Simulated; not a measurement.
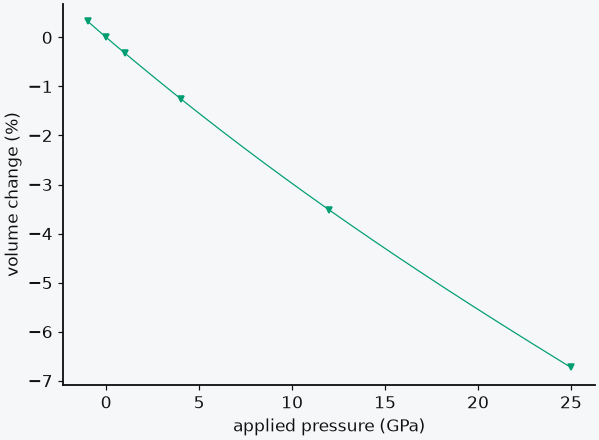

The picture above shows the volume change against applied pressure for Ta₄N₅, space group I4/m (No. 87).

The given structure:
```cif
data_structure
_symmetry_space_group_name_H-M 'P 1'
_symmetry_Int_Tables_number 1
_cell_length_a 5.2743
_cell_length_b 5.2743
_cell_length_c 5.2743
_cell_angle_alpha 99.359
_cell_angle_beta 99.359
_cell_angle_gamma 132.436
_cell_volume 99.09
loop_
_atom_site_label
_atom_site_type_symbol
_atom_site_fract_x
_atom_site_fract_y
_atom_site_fract_z
_atom_site_occupancy
Ta1 Ta 0.78440 0.60490 0.38930 1
Ta2 Ta 0.39510 0.78440 0.17950 1
Ta3 Ta 0.60490 0.21560 0.82050 1
Ta4 Ta 0.21560 0.39510 0.61070 1
N1 N 0.50000 0.50000 0.00000 1
N2 N 0.90820 0.30590 0.21410 1
N3 N 0.69410 0.90820 0.60230 1
N4 N 0.30590 0.09180 0.39770 1
N5 N 0.09180 0.69410 0.78590 1
```

How it was computed, with an electronic-structure code: volume, enthalpy and cell of a crystal along a series of hydrostatic pressures at zero temperature, keeping its symmetry; changes are against the given cell; the k mesh follows the cell and the gap; plane waves with PAW datasets, Γ-centred k mesh; energies extrapolated to zero smearing. Level: PBEsol, no spin polarisation.

wave cutoff 420 eV; occupations Gaussian; k mesh at zero pressure 10×10×10; smearing width at zero pressure 0.1 eV.

From this curve and the settings, what does the calculation give for the change of a and enthalpy change at the same points?

The change of a falls from 0.12 % at applied pressure −1 GPa to −2.39 % at 25 GPa. The enthalpy change rises from −0.07 eV/atom at applied pressure −1 GPa to 1.66 eV/atom at 25 GPa.

| applied pressure (GPa) | change of a (%) | enthalpy change (eV/atom) |
| --- | --- | --- |
| −1 | 0.12 | −0.07 |
| 0 | 0.00 | 0.00 |
| 1 | −0.11 | 0.07 |
| 4 | −0.43 | 0.27 |
| 12 | −1.24 | 0.81 |
| 25 | −2.39 | 1.66 |

Keep in mind: no spin polarisation, a magnetic state may lie lower; odd electron count without spin.

Cost: 6 timed runs behind this (inputs of 9 atoms) took 69 s to 1.8 min of wall time each (median 1.7 min), on 2 to 4 threads of Arm Neoverse V2 or Intel Xeon Platinum 8259CL (Skylake/Cascade Lake). For example: PBEsol cell relaxation, 69 s on 4 threads. Launch command of the longest: `dft run input.yaml --threads 2 --pin off --max-ram 5120MiB --backend cpu --events-out ev --progress --plain --runs-dir out`. The hosts were shared, and the program was a development build.
